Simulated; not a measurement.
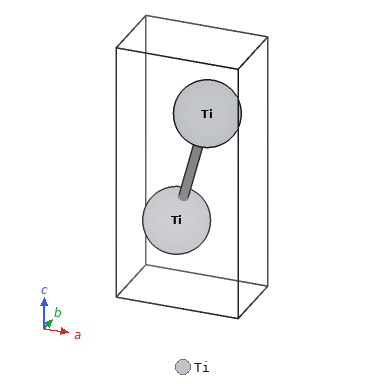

System: Ti, space group P6_3/mmc (No. 194). The picture shows the conventional cell.

Starting cell:
```cif
data_structure
_symmetry_space_group_name_H-M 'P 1'
_symmetry_Int_Tables_number 1
_cell_length_a 2.9500
_cell_length_b 2.9500
_cell_length_c 4.6800
_cell_angle_alpha 90.000
_cell_angle_beta 90.000
_cell_angle_gamma 120.000
_cell_volume 35.27
loop_
_atom_site_label
_atom_site_type_symbol
_atom_site_fract_x
_atom_site_fract_y
_atom_site_fract_z
_atom_site_occupancy
Ti1 Ti 0.66667 0.33333 0.75000 1
Ti2 Ti 0.33333 0.66667 0.25000 1
```

Computed with an electronic-structure code: plane-wave DFT, no spin polarisation; energies at scaled volumes of the given cell, shape and fractions fixed, counted from the fit's minimum, third-order Birch-Murnaghan fit. Level: PBE.

```csv
setting,value
k mesh,10×10×6
occupations,Fermi–Dirac
smearing width,0.05 eV
potentials,built-in PAW
wave cutoff,420 eV
density cutoff,1680 eV
```

What does the calculation give for the energy against volume? The volume takes the values 16.58, 16.93, 17.28, 17.64, 17.99, 18.34, 18.69 Å³/atom.

A third-order Birch–Murnaghan fit gives V0 = 17.40 Å³/atom, B0 = 111 GPa and B′ = 3.5. The energy is 14.52 meV/atom at volume 16.58 Å³/atom and 29.96 meV/atom at 18.69 Å³/atom; the lowest computed point is at volume 17.28 Å³/atom (0.28 meV/atom).

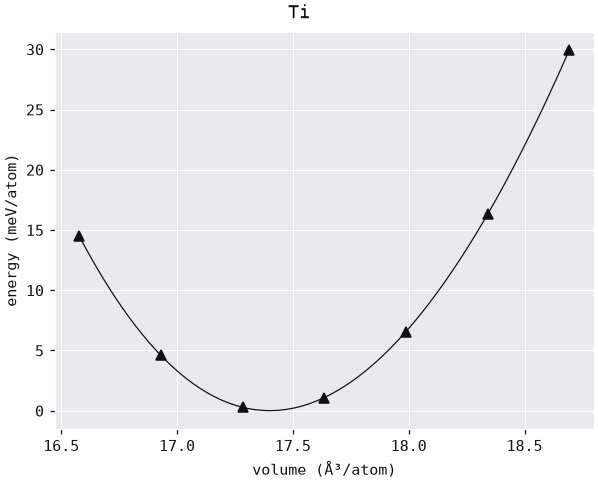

Limits of the calculation: the atomic fractions, and in a volume scan the shape, are frozen while scaling, which makes layered, chain and framework solids too stiff.

The PBE equation of state behind this (2 atoms in its input) took 4 s of wall time on 2 threads of Intel Xeon 6975P-C (Granite Rapids). The host was shared, and the program was a development build.
